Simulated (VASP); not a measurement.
# Run report: BeSe, geometry relaxation

System: BeSe (F-43m, 2 atoms in the cell).
Method: Kohn-Sham DFT of a periodic cell, PBEsol, VASP PAW PBE potentials, recommended, no spin polarisation (VASP 6.6.1).

The structure derives from an entry of the Crystallography Open Database.

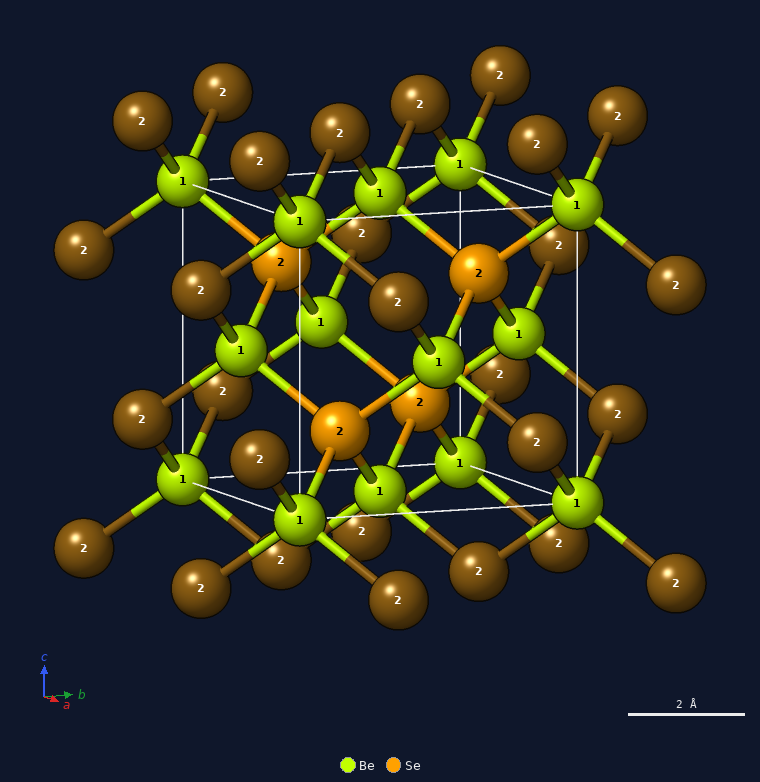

Figure 1. The input geometry (ball-and-stick view of the cell 4 times as large as that of the calculation, set on its symmetry axes, seen slightly off an axis; neighbours outside the cell are drawn fainter; atoms are numbered from 1 in the order of the input). Near neighbours in the crystal (not all of them lie inside the picture): Be has 4 Se at 2.27 Å; Se has 4 Be at 2.27 Å.

## INCAR
```
SYSTEM = BeSe
ALGO = Fast ; EDIFF = 1E-7
EDIFFG = -0.01 ; ENCUT = 600
GGA = PS ; IBRION = 2
ISIF = 2 ; ISMEAR = 0
LASPH = .True. ; LCHARG = .False.
LREAL = .False. ; LWAVE = .False.
NELM = 80 ; NSW = 40
PREC = Accurate ; SIGMA = 0.03
```

## KPOINTS
```
k-points
0
Gamma
  10 10 10
  0 0 0
```

## POSCAR
```
BeSe                                    
1.0
    0.0000000000      2.6177883527      2.6177883527
    2.6177883527      0.0000000000      2.6177883527
    2.6177883527      2.6177883527      0.0000000000
  Be              Se            
     1     1
Direct
     0.0000000000000000    0.0000000000000000    0.0000000000000000
     0.2500000000000000    0.2500000000000000    0.2500000000000000
```

Launch command:
```bash
cat potpaw_PBE.64/Be/POTCAR potpaw_PBE.64/Se/POTCAR > POTCAR
mpirun -np 1 vasp_std > vasp.out
```

## OSZICAR
```
N       E                     dE             d eps       ncg     rms          rms(c)
DAV:   1     0.255066760686E+02    0.25507E+02   -0.40319E+03   752   0.937E+02
DAV:   2    -0.845929243602E+01   -0.33966E+02   -0.32596E+02  1024   0.121E+02
DAV:   3    -0.953328038550E+01   -0.10740E+01   -0.10740E+01   888   0.287E+01
DAV:   4    -0.953711696600E+01   -0.38366E-02   -0.38366E-02  1208   0.193E+00
DAV:   5    -0.953711932270E+01   -0.23567E-05   -0.23567E-05   944   0.337E-02    0.312E+00
RMM:   6    -0.945500314029E+01    0.82116E-01   -0.40132E-02   752   0.131E+00    0.193E+00
RMM:   7    -0.942214718677E+01    0.32856E-01   -0.79238E-02   752   0.196E+00    0.236E-01
RMM:   8    -0.942264633814E+01   -0.49915E-03   -0.49568E-03   752   0.652E-01    0.671E-02
RMM:   9    -0.942279858486E+01   -0.15225E-03   -0.67032E-04   752   0.237E-01    0.486E-02
RMM:  10    -0.942280715642E+01   -0.85716E-05   -0.81112E-05   752   0.804E-02    0.115E-02
RMM:  11    -0.942280652365E+01    0.63277E-06   -0.13307E-05   752   0.343E-02    0.483E-03
RMM:  12    -0.942280656916E+01   -0.45511E-07   -0.25132E-06   752   0.152E-02    0.322E-03
RMM:  13    -0.942280654282E+01    0.26334E-07   -0.42124E-07   689   0.777E-03
   1 F= -.94228065E+01 E0= -.94228065E+01  d E =-.942281E+01
```

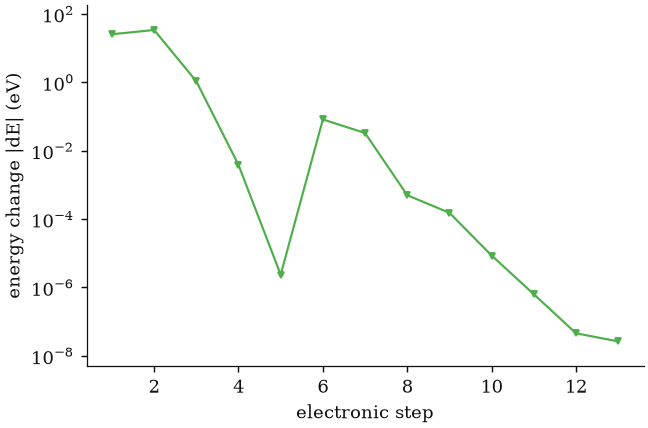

Figure 2. Convergence of the self-consistent field: energy change |dE| against the electronic step. It takes 13 electronic steps. The density is held fixed in the first few steps, and dE rises again when its update begins.

## Parts of OUTCAR
```
SYSTEM = BeSe
   EDIFF = 1E-7
   EDIFFG = -0.01
   ENCUT = 600
   GGA = PS
   IBRION = 2
   ISIF = 2
   ISMEAR = 0
   LASPH = .True.
   LREAL = .False.
   NELM = 80
   NSW = 40
   PREC = Accurate

 ion  position               nearest neighbor table
   1  0.000  0.000  0.000-   2 2.27   2 2.27   2 2.27   2 2.27
   2  0.250  0.250  0.250-   1 2.27   1 2.27   1 2.27   1 2.27

  LATTYP: Found a face centered cubic cell.
 ALAT       =     5.2355767054

  Lattice vectors:

 A1 = (   0.0000000000,   2.6177883527,   2.6177883527)
 A2 = (   2.6177883527,   0.0000000000,   2.6177883527)
 A3 = (   2.6177883527,   2.6177883527,   0.0000000000)

Analysis of symmetry for initial positions (statically):
=====================================================================
 Subroutine PRICEL returns:
 Original cell was already a primitive cell.

 Routine SETGRP: Setting up the symmetry group for a
 face centered cubic supercell.

 Subroutine GETGRP returns: Found 24 space group operations
 (whereof 24 operations were pure point group operations)
 out of a pool of 48 trial point group operations.

The static configuration has the point symmetry T_d .

Analysis of symmetry for dynamics (positions and initial velocities):
=====================================================================
 Subroutine PRICEL returns:
 Original cell was already a primitive cell.

 Routine SETGRP: Setting up the symmetry group for a
 face centered cubic supercell.

 Subroutine GETGRP returns: Found 24 space group operations
 (whereof 24 operations were pure point group operations)
 out of a pool of 48 trial point group operations.

The dynamic configuration has the point symmetry T_d .

 Subroutine INISYM returns: Found 24 space group operations
 (whereof 24 operations are pure point group operations),
 and found     1 'primitive' translations

----------------------------------------------------------------------------------------

                                     Primitive cell

  volume of cell :      35.8784

  direct lattice vectors                    reciprocal lattice vectors
     0.000000000  2.617788353  2.617788353    -0.191000926  0.191000926  0.191000926
     2.617788353  0.000000000  2.617788353     0.191000926 -0.191000926  0.191000926
     2.617788353  2.617788353  0.000000000     0.191000926  0.191000926 -0.191000926

  length of vectors
     3.702111792  3.702111792  3.702111792     0.330823308  0.330823308  0.330823308

  position of ions in fractional coordinates (direct lattice)
     0.000000000  0.000000000  0.000000000
     0.250000000  0.250000000  0.250000000

  ion indices of the primitive-cell ions
   primitive index   ion index
                 1           1
                 2           2

----------------------------------------------------------------------------------------

 KPOINTS: k-points

Automatic generation of k-mesh.
 Grid dimensions read from file:
 generate k-points for:   10   10   10

 Generating k-lattice:

  Cartesian coordinates                     Fractional coordinates (reciprocal lattice)
    -0.019100093  0.019100093  0.019100093     0.100000000  0.000000000  0.000000000
     0.019100093 -0.019100093  0.019100093     0.000000000  0.100000000  0.000000000
     0.019100093  0.019100093 -0.019100093     0.000000000  0.000000000  0.100000000

  Length of vectors
     0.033082331  0.033082331  0.033082331

  Shift w.r.t. Gamma in fractional coordinates (k-lattice)
     0.000000000  0.000000000  0.000000000

 Subroutine IBZKPT returns following result:
 ===========================================

 Found     47 irreducible k-points:

 Following reciprocal coordinates:
            Coordinates               Weight
  0.000000  0.000000  0.000000      1.000000
  0.100000  0.000000  0.000000      8.000000
  0.200000  0.000000  0.000000      8.000000
  0.300000  0.000000  0.000000      8.000000
  0.400000  0.000000  0.000000      8.000000
  0.500000  0.000000  0.000000      4.000000
  0.100000  0.100000  0.000000      6.000000
  0.200000  0.100000  0.000000     24.000000
  0.300000  0.100000  0.000000     24.000000
  0.400000  0.100000  0.000000     24.000000
  0.500000  0.100000  0.000000     24.000000
 -0.400000  0.100000  0.000000     24.000000
 -0.300000  0.100000  0.000000     24.000000
 -0.200000  0.100000  0.000000     24.000000
 -0.100000  0.100000  0.000000     12.000000
  0.200000  0.200000  0.000000      6.000000
  0.300000  0.200000  0.000000     24.000000
  0.400000  0.200000  0.000000     24.000000
  0.500000  0.200000  0.000000     24.000000
 -0.400000  0.200000  0.000000     24.000000
 -0.300000  0.200000  0.000000     24.000000
 -0.200000  0.200000  0.000000     12.000000
  0.300000  0.300000  0.000000      6.000000
  0.400000  0.300000  0.000000     24.000000
 [... further k-points ...]
   k-points           NKPTS =     47   k-points in BZ     NKDIM =     47   number of bands    NBANDS=      8
   number of dos      NEDOS =    301   number of ions     NIONS =      2
   total plane-waves  NPLWV =  27000
   dimension x,y,z NGX =    30 NGY =   30 NGZ =   30
   dimension x,y,z NGXF=    60 NGYF=   60 NGZF=   60
   ions per type =               1   1
   NGX,Y,Z   is equivalent  to a cutoff of  13.47, 13.47, 13.47 a.u.
   NGXF,Y,Z  is equivalent  to a cutoff of  26.94, 26.94, 26.94 a.u.
 SYSTEM =  BeSe
   PREC   = accura    normal or accurate (medium, high low for compatibility)
   ISTART =      0    job   : 0-new  1-cont  2-samecut
   ICHARG =      2    charge: 1-file 2-atom 10-const
   ISPIN  =      1    spin polarized calculation?
   LNONCOLLINEAR =      F non collinear calculations
   LSORBIT =      F    spin-orbit coupling
   LASPH  =      T    aspherical Exc in radial PAW
   ENCUT  =  600.0 eV  44.10 Ry    6.64 a.u.   7.39  7.39  7.39*2*pi/ulx,y,z
   NELM   =     80;   NELMIN=  2; NELMDL= -5     # of ELM steps
   EDIFF  = 0.1E-06   stopping-criterion for ELM
   LREAL  =      F    real-space projection
   EDIFFG = -.1E-01   stopping-criterion for IOM
   NSW    =     40    number of steps for IOM
   IBRION =      2    ionic relax: 0-MD 1-quasi-New 2-CG
   NFREE  =      1    steps in history (QN), initial steepest desc. (CG)
   ISIF   =      2    stress and relaxation
   ISYM   =      2    0-nonsym 1-usesym 2-fastsym
   POTIM  = 0.5000    time-step for ionic-motion
   TEBEG  =    0.0;   TEEND  =   0.0 temperature during run
   PSTRESS=    0.0 pullay stress
   NELECT =       8.0000    total number of electrons
   NUPDOWN=      -1.0000    fix difference up-down
   EMIN   =  10.00;   EMAX   =-10.00  energy-range for DOS
   EFERMI =   0.00;   METHOD = LEGACY
   ISMEAR =     0;   SIGMA  =   0.03  broadening in eV -4-tet -1-fermi 0-gaus
   EFERMI_NEDOS =   21; number of points for ismear=-14 and -15
   IALGO  =     68    algorithm
   IMIX   =      4    mixing-type and parameters
     AMIX     =   0.40;   BMIX     =  1.00
     AMIX_MAG =   1.60;   BMIX_MAG =  1.00
  volume/ion in A,a.u.               =      17.94       121.06
  Fermi-wavevector in a.u.,A,eV,Ry     =   0.992720  1.875970 13.408458  0.985494
  Thomas-Fermi vector in A             =   2.124552
   LORBIT       =      0    0 simple, 1 ext, 2 COOP (PROOUT), +10 PAW based schemes
   GGA     = PS    functional components
   LHFCALC =     F    Hartree Fock is set to
   AEXX    =    0.0000 exact exchange contribution
   IVDW    =     0    specifies the selected vdW correction
   LEPSILON=     F    determine dielectric tensor
   LRPA    =     F    only Hartree local field effects (RPA)
 conjugate gradient relaxation of ions
 non-spin polarized calculation
 RMM-DIIS sequential band-by-band and
 Gauss-broadening in eV      SIGMA  =   0.03
  energy-cutoff  :      600.00
  volume of cell :       35.88
 maximum number of plane-waves:      1243
 NGX is ok and might be reduce to    30
   NGX = 15   NGY = 15   NGZ = 15

 number of electron       8.0000000 magnetization

 Free energy of the ion-electron system (eV)
  ---------------------------------------------------
  ext. energy  EPLUGINS =         0.00000000
  ---------------------------------------------------
  free energy    TOTEN  =        -9.42280654 eV

  energy without entropy =       -9.42280654  energy(sigma->0) =       -9.42280654

 E-fermi :   2.9556     XC(G=0):  -9.3773     alpha+bet : -9.5319

 val. band max:        2.7957331182   @ k =   0.0000   0.0000   0.0000
 cond. band min:       5.3767765119   @ k =   0.5000   0.5000   0.0000
 fundamental gap:      2.5810433937
 Fermi energy:         2.9556029437

 k-point     1 :       0.0000    0.0000    0.0000
  band No.  band energies     occupation
      1     -10.7029      2.00000
      2       2.7957      2.00000
      3       2.7957      2.00000
      4       2.7957      2.00000
      5       6.6440      0.00000
      6       7.7775      0.00000
      7       7.7775      0.00000
      8       7.7775      0.00000

 k-point     2 :       0.1000    0.0000    0.0000
  band No.  band energies     occupation
      1     -10.6112      2.00000
      2       1.9057      2.00000
      3       2.6661      2.00000
      4       2.6661      2.00000
      5       7.0012      0.00000
      6       7.9970      0.00000
      7       7.9970      0.00000
      8       8.3202      0.00000

 k-point     3 :       0.2000    0.0000    0.0000
  band No.  band energies     occupation
      1     -10.3526      2.00000
      2       0.3120      2.00000
      3       2.3725      2.00000
      4       2.3725      2.00000
      5       7.0629      0.00000
      6       8.4451      0.00000
      7       8.4451      0.00000
      8       9.8765      0.00000

 k-point     4 :       0.3000    0.0000    0.0000
  band No.  band energies     occupation
      1      -9.9852      2.00000
      2      -1.1724      2.00000
      3       2.0727      2.00000
      4       2.0727      2.00000
      5       6.9778      0.00000
      6       8.7173      0.00000
      7       8.7173      0.00000
      8      11.4355      0.00000

 k-point     5 :       0.4000    0.0000    0.0000
  band No.  band energies     occupation
      1      -9.6323      2.00000
      2      -2.2345      2.00000
      3       1.8649      2.00000
      4       1.8649      2.00000
      5       6.8995      0.00000
      6       8.7275      0.00000
      7       8.7275      0.00000
      8      12.3008      0.00000

 [... the levels of 18 k-points are left out ...]

 k-point    24 :       0.4000    0.3000    0.0000
  band No.  band energies     occupation
      1      -9.4663      2.00000
      2      -1.3169      2.00000
      3       0.4700      2.00000
      4       0.7243      2.00000
      5       6.1901      0.00000
      6       7.8340      0.00000
      7      11.7071      0.00000
      8      11.9943      0.00000

 [... further k-points ...]

------------------------ aborting loop because EDIFF is reached ----------------------------------------

  FORCE on cell =-STRESS in cart. coord.  units (eV):
  Direction    XX          YY          ZZ          XY          YZ          ZX
  --------------------------------------------------------------------------------------
  -------------------------------------------------------------------------------------
  Total       -0.9220273     -0.9220273     -0.9220273      0.0000000      0.0000000      0.0000000
  in kB      -41.1737818    -41.1737818    -41.1737818      0.0000000      0.0000000      0.0000000
  external PRESSURE =     -41.1737818 kB  Pullay stress =       0.0000000 kB

 VOLUME and BASIS-vectors are now :
 -----------------------------------------------------------------------------
  energy-cutoff  :      600.00
  volume of cell :       35.88
      direct lattice vectors                 reciprocal lattice vectors
     0.000000000  2.617788353  2.617788353    -0.191000926  0.191000926  0.191000926
     2.617788353  0.000000000  2.617788353     0.191000926 -0.191000926  0.191000926
     2.617788353  2.617788353  0.000000000     0.191000926  0.191000926 -0.191000926

 POSITION                                       TOTAL-FORCE (eV/Angst)
 -----------------------------------------------------------------------------------
      0.00000      0.00000      0.00000        -0.000000     -0.000000     -0.000000
      1.30889      1.30889      1.30889         0.000000      0.000000      0.000000
 -----------------------------------------------------------------------------------
    total drift:                                0.000000      0.000000      0.000000

  FREE ENERGIE OF THE ION-ELECTRON SYSTEM (eV)
  ---------------------------------------------------
  free  energy   TOTEN  =        -9.4228065428 eV

  energy  without entropy=       -9.4228065428  energy(sigma->0) =       -9.42280654

 reached required accuracy - stopping structural energy minimisation
```

## CONTCAR
```
BeSe
   1.00000000000000
     0.0000000000000000    2.6177883526999999    2.6177883526999999
     2.6177883526999999    0.0000000000000000    2.6177883526999999
     2.6177883526999999    2.6177883526999999    0.0000000000000000
  Be              Se
     1     1
Direct
     0.0000000000000000    0.0000000000000000    0.0000000000000000
     0.2500000000000000    0.2500000000000000    0.2500000000000000

  0.00000000E+00  0.00000000E+00  0.00000000E+00
  0.00000000E+00  0.00000000E+00  0.00000000E+00
```

## Key numbers

- outcome: converged
- space group (tolerance 0.01 Å): F-43m (216)
- electrons treated: 8
- free energy: −9.4228 eV
- Fermi energy: 2.956 eV
- gap on the k-point mesh: 2.58 eV
- pressure: −4.12 GPa
- final volume: 35.88 Å³
- largest force (length of the vector): under 0.001 eV/Å
- hardware: 1 thread of Intel Xeon (Granite Rapids), 128 GiB of memory available, shared host
- wall time: 9.5 s
- peak memory: 0.17 GiB
